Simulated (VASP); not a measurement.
# Run report: Si, single-point calculation (part 2 of 3)

The same run, continued: Si (54 atoms in the cell); Kohn-Sham DFT of a periodic cell, PBE, VASP PAW PBE potentials, recommended, no spin polarisation (VASP 6.6.1); cutoff 600 eV, 2×2×2 k-mesh, Gaussian smearing of 0.05 eV. The structure derives from a Materials Project entry. It belongs to a series of runs on one base structure; here: grid = ENCUT=600 dk=0.35 cell=3x3x3 ISMEAR=0 SIGMA=0.05 LREAL=Auto EDIFF=1e-07.

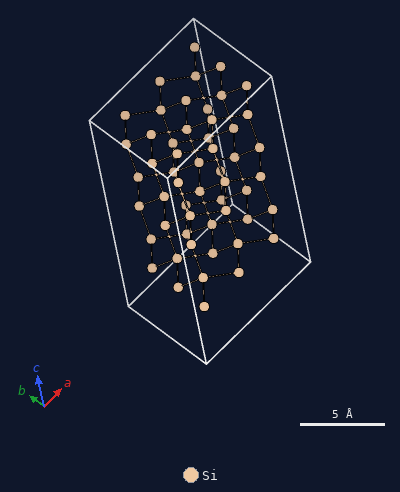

**Figure 1.** The structure as given in the input (ball-and-stick view of the cell of the calculation, seen slightly off an axis).

Parts of OUTCAR, continued:
```
 k-point     1 :       0.0000    0.0000    0.0000
  band No.  band energies     occupation
      1      -6.1483      2.00000
      2      -4.7805      2.00000
      3      -4.7805      2.00000
      4      -4.7805      2.00000
      5      -4.7805      2.00000
      6      -4.7805      2.00000
      7      -4.7805      2.00000
      8      -4.7805      2.00000
      9      -4.7805      2.00000
     10      -4.2556      2.00000
     11      -4.2556      2.00000
     12      -4.2556      2.00000
     13      -4.2556      2.00000
     14      -4.2556      2.00000
     15      -4.2556      2.00000
     16      -2.9067      2.00000
     17      -2.9067      2.00000
     18      -2.9067      2.00000
     19      -2.9067      2.00000
     20      -2.9067      2.00000
     21      -2.9067      2.00000
     22      -2.9067      2.00000
     23      -2.9067      2.00000
     24      -2.9067      2.00000
     25      -2.9067      2.00000
     26      -2.9067      2.00000
     27      -2.9067      2.00000
     28      -0.9876      2.00000
     29      -0.9876      2.00000
     30      -0.9876      2.00000
     31      -0.9876      2.00000
     32      -0.9876      2.00000
     33      -0.9876      2.00000
     34      -0.9876      2.00000
     35      -0.9876      2.00000
     36      -0.9876      2.00000
     37      -0.9876      2.00000
     38      -0.9876      2.00000
     39      -0.9876      2.00000
     40       0.4507      2.00000
     41       0.4507      2.00000
     42       0.4507      2.00000
     43       0.4507      2.00000
     44       0.4507      2.00000
     45       0.4507      2.00000
     46       0.4507      2.00000
     47       0.4507      2.00000
     48       0.7597      2.00000
     49       0.7597      2.00000
     50       0.7597      2.00000
     51       0.7597      2.00000
     52       0.7597      2.00000
     53       0.7597      2.00000
     54       1.3841      2.00000
     55       1.3841      2.00000
     56       1.3841      2.00000
     57       1.3841      2.00000
     58       1.3841      2.00000
     59       1.3841      2.00000
     60       1.3841      2.00000
     61       1.3841      2.00000
     62       1.3841      2.00000
     63       1.3841      2.00000
     64       1.3841      2.00000
     65       1.3841      2.00000
     66       3.3619      2.00000
     67       3.3619      2.00000
     68       3.3619      2.00000
     69       3.3619      2.00000
     70       3.3619      2.00000
     71       3.3619      2.00000
     72       3.3619      2.00000
     73       3.3619      2.00000
     74       3.3619      2.00000
     75       3.3619      2.00000
     76       3.3619      2.00000
     77       3.3619      2.00000
     78       3.6651      2.00000
     79       3.6651      2.00000
     80       3.6651      2.00000
     81       3.6651      2.00000
     82       3.6651      2.00000
     83       3.6651      2.00000
     84       3.6651      2.00000
     85       3.6651      2.00000
     86       3.6651      2.00000
     87       3.6651      2.00000
     88       3.6651      2.00000
     89       3.6651      2.00000
     90       4.7678      2.00000
     91       4.7678      2.00000
     92       4.7678      2.00000
     93       4.7678      2.00000
     94       4.7678      2.00000
     95       4.7678      2.00000
     96       4.7678      2.00000
     97       4.7678      2.00000
     98       4.7678      2.00000
     99       4.7678      2.00000
    100       4.7678      2.00000
    101       4.7678      2.00000
    102       4.7678      2.00000
    103       4.7678      2.00000
    104       4.7678      2.00000
    105       4.7678      2.00000
    106       5.7617      2.00000
    107       5.7617      2.00000
    108       5.7617      2.00000
    109       6.4975      0.00000
    110       6.4975      0.00000
    111       6.4975      0.00000
    112       6.4975      0.00000
    113       6.4975      0.00000
    114       6.4975      0.00000
    115       7.3338      0.00000
    116       7.3338      0.00000
    117       7.3338      0.00000
    118       7.3338      0.00000
    119       7.3356      0.00000
    120       7.3373      0.00000

 k-point     2 :       0.5000    0.0000    0.0000
  band No.  band energies     occupation
      1      -5.7893      2.00000
      2      -5.7893      2.00000
      3      -4.8569      2.00000
      4      -4.8569      2.00000
      5      -4.8569      2.00000
      6      -4.8569      2.00000
      7      -4.8569      2.00000
      8      -4.8569      2.00000
      9      -4.0566      2.00000
     10      -4.0566      2.00000
     11      -4.0566      2.00000
     12      -4.0566      2.00000
     13      -4.0566      2.00000
     14      -4.0566      2.00000
     15      -3.8346      2.00000
     16      -3.0997      2.00000
     17      -3.0997      2.00000
     18      -3.0997      2.00000
     19      -3.0997      2.00000
     20      -3.0997      2.00000
     21      -3.0997      2.00000
     22      -2.8970      2.00000
     23      -2.8970      2.00000
     24      -2.8970      2.00000
     25      -2.8970      2.00000
     26      -2.8970      2.00000
     27      -2.8970      2.00000
     28      -1.1723      2.00000
     29      -1.0583      2.00000
     30      -1.0583      2.00000
     31      -1.0583      2.00000
     32      -1.0583      2.00000
     33      -1.0583      2.00000
     34      -1.0583      2.00000
     35      -0.7856      2.00000
     36      -0.7856      2.00000
     37      -0.7856      2.00000
     38      -0.7856      2.00000
     39      -0.7856      2.00000
     40      -0.7856      2.00000
     41      -0.2203      2.00000
     42      -0.2203      2.00000
     43      -0.2203      2.00000
     44      -0.2203      2.00000
     45      -0.2203      2.00000
     46      -0.2203      2.00000
     47       1.3383      2.00000
     48       1.3383      2.00000
     49       1.3383      2.00000
     50       1.3383      2.00000
     51       1.3383      2.00000
     52       1.3383      2.00000
     53       1.7815      2.00000
     54       1.7815      2.00000
     55       1.7815      2.00000
     56       1.7815      2.00000
     57       1.7815      2.00000
     58       1.7815      2.00000
     59       2.1583      2.00000
     60       2.1583      2.00000
     61       2.1583      2.00000
     62       2.1583      2.00000
     63       2.1583      2.00000
     64       2.1583      2.00000
     65       2.7338      2.00000
     66       2.7338      2.00000
     67       2.7338      2.00000
     68       2.7338      2.00000
     69       2.7338      2.00000
     70       2.7338      2.00000
     71       3.0225      2.00000
     72       3.0225      2.00000
     73       3.0225      2.00000
     74       3.0225      2.00000
     75       3.0225      2.00000
     76       3.0225      2.00000
     77       3.2261      2.00000
     78       3.2261      2.00000
     79       3.2261      2.00000
     80       3.2261      2.00000
     81       3.2261      2.00000
     82       3.2261      2.00000
     83       3.3878      2.00000
     84       3.3878      2.00000
     85       3.7804      2.00000
     86       3.7804      2.00000
     87       3.7804      2.00000
     88       3.7804      2.00000
     89       3.7804      2.00000
     90       3.7804      2.00000
     91       4.0287      2.00000
     92       4.0287      2.00000
     93       4.0287      2.00000
     94       4.0287      2.00000
     95       4.0287      2.00000
     96       4.0287      2.00000
     97       4.4733      2.00000
     98       4.4733      2.00000
     99       4.4733      2.00000
    100       4.4733      2.00000
    101       4.4733      2.00000
    102       4.4733      2.00000
    103       4.5705      2.00000
    104       4.5705      2.00000
    105       5.3147      2.00000
    106       5.3147      2.00000
    107       5.3147      2.00000
    108       5.3147      2.00000
    109       6.8339      0.00000
    110       6.8339      0.00000
    111       6.8339      0.00000
    112       6.8339      0.00000
    113       6.8339      0.00000
    114       6.8339      0.00000
    115       7.2755      0.00000
    116       7.7263      0.00000
    117       7.7263      0.00000
    118       7.7263      0.00000
    119       7.7263      0.00000
    120       7.7263      0.00000

 k-point     3 :       0.5000    0.5000    0.0000
  band No.  band energies     occupation
      1      -5.6671      2.00000
      2      -5.6671      2.00000
      3      -5.2047      2.00000
      4      -5.2047      2.00000
      5      -5.2047      2.00000
      6      -5.2047      2.00000
      7      -3.8735      2.00000
      8      -3.8735      2.00000
      9      -3.8735      2.00000
     10      -3.8735      2.00000
     11      -3.8735      2.00000
     12      -3.8735      2.00000
     13      -3.8735      2.00000
     14      -3.8735      2.00000
     15      -3.6751      2.00000
     16      -3.6751      2.00000
     17      -3.6751      2.00000
     18      -3.6751      2.00000
     19      -3.6751      2.00000
     20      -3.6751      2.00000
     21      -3.6751      2.00000
     22      -3.6751      2.00000
     23      -2.0294      2.00000
     24      -2.0294      2.00000
     25      -1.9118      2.00000
     26      -1.9118      2.00000
     27      -1.9118      2.00000
     28      -1.9118      2.00000
     29      -1.9118      2.00000
     30      -1.9118      2.00000
     31      -1.9118      2.00000
     32      -1.9118      2.00000
     33      -0.8146      2.00000
     34      -0.8146      2.00000
     35      -0.8146      2.00000
     36      -0.8146      2.00000
     37      -0.8146      2.00000
     38      -0.8146      2.00000
     39      -0.8146      2.00000
     40      -0.8146      2.00000
     41       0.1319      2.00000
     42       0.1319      2.00000
     43       0.1319      2.00000
     44       0.1319      2.00000
     45       0.1319      2.00000
     46       0.1319      2.00000
     47       0.1319      2.00000
     48       0.1319      2.00000
     49       2.0529      2.00000
     50       2.0529      2.00000
     51       2.0529      2.00000
     52       2.0529      2.00000
     53       2.1462      2.00000
     54       2.1462      2.00000
     55       2.1462      2.00000
     56       2.1462      2.00000
     57       2.1462      2.00000
     58       2.1462      2.00000
     59       2.1462      2.00000
     60       2.1462      2.00000
     61       2.2196      2.00000
     62       2.2196      2.00000
     63       2.2196      2.00000
     64       2.2196      2.00000
     65       2.2196      2.00000
     66       2.2196      2.00000
     67       2.2196      2.00000
     68       2.2196      2.00000
     69       2.9300      2.00000
     70       2.9300      2.00000
     71       3.0010      2.00000
     72       3.0010      2.00000
     73       3.0010      2.00000
     74       3.0010      2.00000
     75       3.0010      2.00000
     76       3.0010      2.00000
     77       3.0010      2.00000
     78       3.0010      2.00000
     79       3.3683      2.00000
     80       3.3683      2.00000
     81       3.3683      2.00000
     82       3.3683      2.00000
     83       3.4848      2.00000
     84       3.4848      2.00000
     85       3.4848      2.00000
     86       3.4848      2.00000
     87       3.4848      2.00000
     88       3.4848      2.00000
     89       3.4848      2.00000
     90       3.4848      2.00000
     91       3.7197      2.00000
     92       3.7197      2.00000
     93       3.9981      2.00000
     94       3.9981      2.00000
     95       3.9981      2.00000
     96       3.9981      2.00000
     97       3.9981      2.00000
     98       3.9981      2.00000
     99       3.9981      2.00000
    100       3.9981      2.00000
    101       4.5784      2.00000
    102       4.5784      2.00000
    103       4.5784      2.00000
    104       4.5784      2.00000
    105       5.2000      2.00000
    106       5.2000      2.00000
    107       5.2000      2.00000
    108       5.2000      2.00000
    109       6.4834      0.00000
    110       6.4834      0.00000
    111       7.4681      0.00000
    112       7.4681      0.00000
    113       7.8013      0.00000
    114       7.8013      0.00000
    115       7.8013      0.00000
    116       7.8013      0.00000
    117       7.8013      0.00000
    118       7.8013      0.00000
    119       7.8013      0.00000
    120       7.8013      0.00000
 [bands above 120 left out]

------------------------ aborting loop because EDIFF is reached ----------------------------------------

  FORCE on cell =-STRESS in cart. coord.  units (eV):
  Direction    XX          YY          ZZ          XY          YZ          ZX
  --------------------------------------------------------------------------------------
  -------------------------------------------------------------------------------------
  Total        8.6086314      8.6086314      8.6086314      0.0000000      0.0000000     -0.0000000
  in kB       12.6665343     12.6665343     12.6665343      0.0000000      0.0000000     -0.0000000
  external PRESSURE =      12.6665343 kB  Pullay stress =       0.0000000 kB

 VOLUME and BASIS-vectors are now :
 -----------------------------------------------------------------------------
  energy-cutoff  :      600.00
  volume of cell :     1088.90
      direct lattice vectors                 reciprocal lattice vectors
     0.000000000  8.165553559  8.165553559    -0.061232836  0.061232836  0.061232836
     8.165553559  0.000000000  8.165553559     0.061232836 -0.061232836  0.061232836
     8.165553559  8.165553559  0.000000000     0.061232836  0.061232836 -0.061232836

 POSITION                                       TOTAL-FORCE (eV/Angst)
```

Launch command: `mpirun -np 4 vasp_std > vasp.out`.
